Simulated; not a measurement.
## Electronic structure of Ba₃PbO in real space

```cif
data_structure
_symmetry_space_group_name_H-M 'P 1'
_symmetry_Int_Tables_number 1
_cell_length_a 5.4590
_cell_length_b 5.4590
_cell_length_c 5.4590
_cell_angle_alpha 90.000
_cell_angle_beta 90.000
_cell_angle_gamma 90.000
_cell_volume 162.68
loop_
_atom_site_label
_atom_site_type_symbol
_atom_site_fract_x
_atom_site_fract_y
_atom_site_fract_z
_atom_site_occupancy
Pb1 Pb 0.00000 0.00000 0.00000 1
Ba1 Ba 0.50000 0.50000 0.00000 1
Ba2 Ba 0.50000 0.00000 0.50000 1
Ba3 Ba 0.00000 0.50000 0.50000 1
O1 O 0.50000 0.50000 0.50000 1
```

Space group Pm-3m.

The calculation used an electronic-structure code, Kohn-Sham DFT of a periodic cell, PBE, built-in PAW.

Core electrons are frozen (PAW), and the valence fields are smoothed inside the atomic spheres.

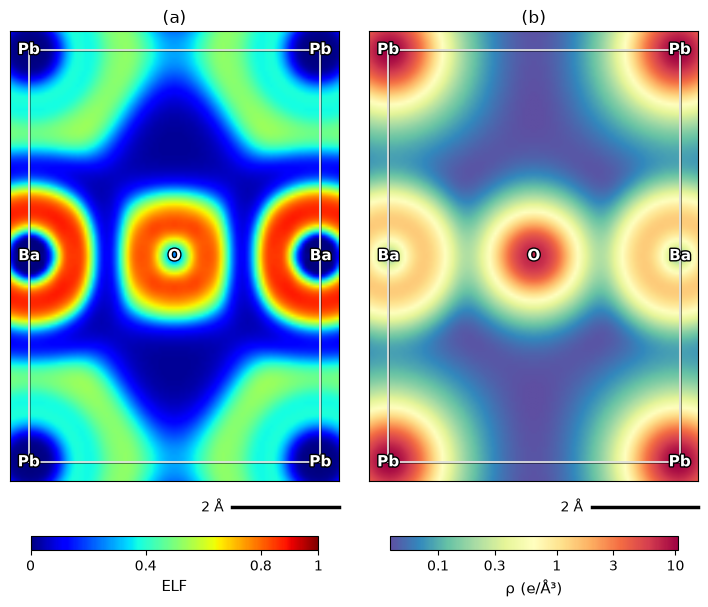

Figure 1. (a) ELF; (b) valence charge density (pseudo) on the (11̄0) plane of the conventional cell.

### What does the map show?

- The section cuts through Pb, Ba and O sites.
- Ba–O (2.73 Å): the density is about 0.25 e/Å³ at the midpoint; the ELF is about 0.15 at the midpoint; no localised pair shows between them.
- Ba–Pb (3.86 Å): ρ is about 0.09 e/Å³ halfway; the ELF is about 0.25 at the midpoint and 0.15 at its lowest between the atoms; no shared electron pair shows on this line.
- Between the atoms the lowest density in this plane is 0.04 e/Å³.
- The features right at Ba lie inside the PAW spheres, where the map follows smoothed inner orbitals and isn't to be read closely.

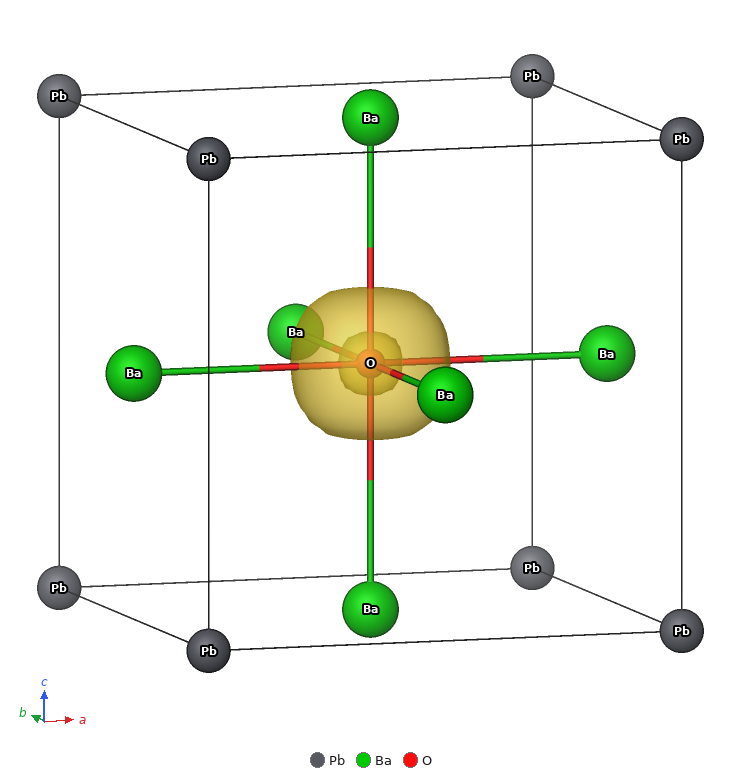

Figure 2. Isosurface of the electron localisation function at 0.7 (yellow), seen slightly off an axis. Only the valence region is drawn (cores and ρ < 0.01 e/Å³ removed). Sticks mark near contacts.

### Where are the electrons localised?

At this value the surface marks out one region wrapped around O (its valence shell), counted in one cell of 5 atoms. Any copies at cell faces, edges or corners count once.

### Metal or insulator at this level of theory?

It has no gap at the Fermi level in this calculation.

Cost: the PBE single point behind this (5 atoms in its input) needed 2.5 s of wall time on 2 threads of Arm Neoverse V1, with a peak memory of 0.43 GiB. Launch command: `dft run input.yaml --threads 2 --pin off --max-ram 5120MiB --backend cpu --events-out ev --progress --plain --runs-dir out`. The host was shared, and the program was a development build.
